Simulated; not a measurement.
A periodic structure is given below.

```yaml
crystal:
  lattice:
    - [4.96920, 0.00000, 0.00000]
    - [0.00000, 4.96920, 0.00000]
    - [0.00000, 0.00000, 11.61000]
  atoms:
    - { symbol: Hg, position: [0.00000, 0.00000, 0.11600] }
    - { symbol: Hg, position: [0.50000, 0.50000, 0.38400] }
    - { symbol: I, position: [0.00000, 0.00000, 0.34700] }
    - { symbol: I, position: [0.50000, 0.50000, 0.15300] }
    - { symbol: Hg, position: [0.50000, 0.50000, 0.61600] }
    - { symbol: Hg, position: [0.00000, 0.00000, 0.88400] }
    - { symbol: I, position: [0.50000, 0.50000, 0.84700] }
    - { symbol: I, position: [0.00000, 0.00000, 0.65300] }
```

Q: Characterise the structure given above.

A: Chemical formula HgI. Space group: I4/mmm (No. 139). Lattice: body-centred tetragonal. In the cell are 4 Hg, 4 I, which makes 4 formula units. Each Hg has one I and one Hg in a linear arrangement (2.68 Å to I, 2.69 Å to Hg). Each I atom has one Hg at 2.68 Å around it. The bonds build separate Hg2I2 groups.

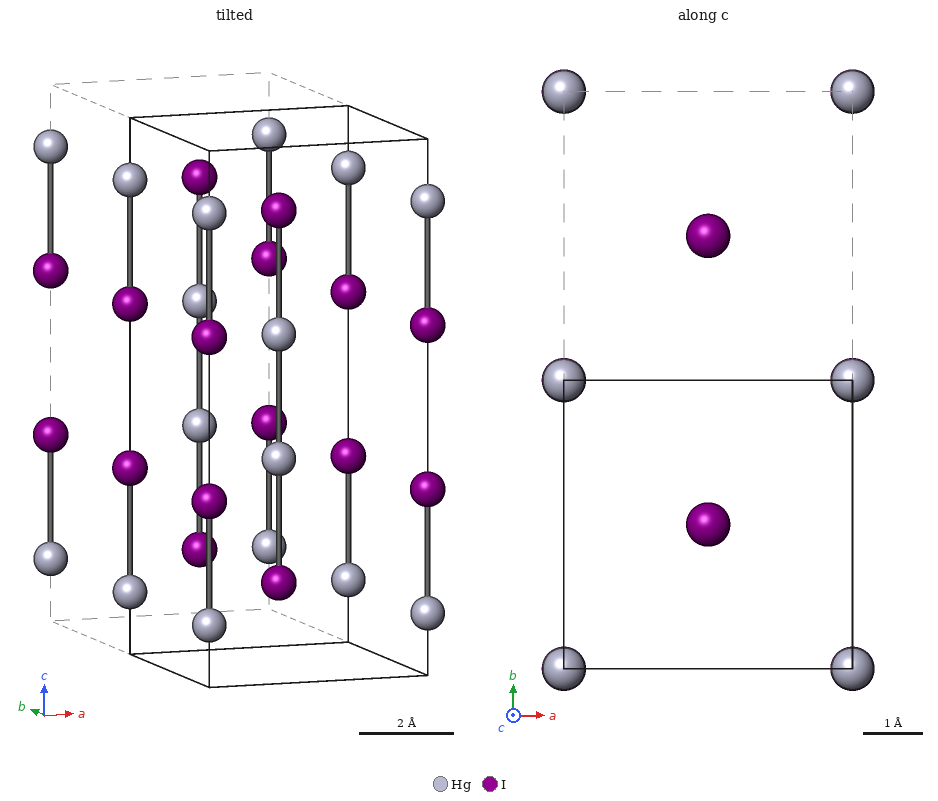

A ball-and-stick rendering, viewed slightly off an axis and along the c axis. Solid lines give the conventional unit cell, repeated here 1×2×1 times. Colours: mercury light grey, iodine pink.

The initial geometry was a structure as deposited in the Crystallography Open Database. The cell was then strained or its atoms displaced on purpose. It was the input of a calculation with the program.

At this level of theory the run's own cell isn't at rest (force components up to 0.9 eV/Å), so its distances can differ from those at equilibrium, the more so the softer the solid.

Run time: the run behind this (4 atoms in its input) needed 1.9 min on one thread of Intel Xeon 6975P-C (Granite Rapids), with a peak memory of 1.2 GiB. The command was `dft run input.yaml --threads 1 --pin off --max-ram 4096MiB --backend cpu --events-out ev --progress --plain --runs-dir out`. The host was shared with other jobs. The program was a development build.
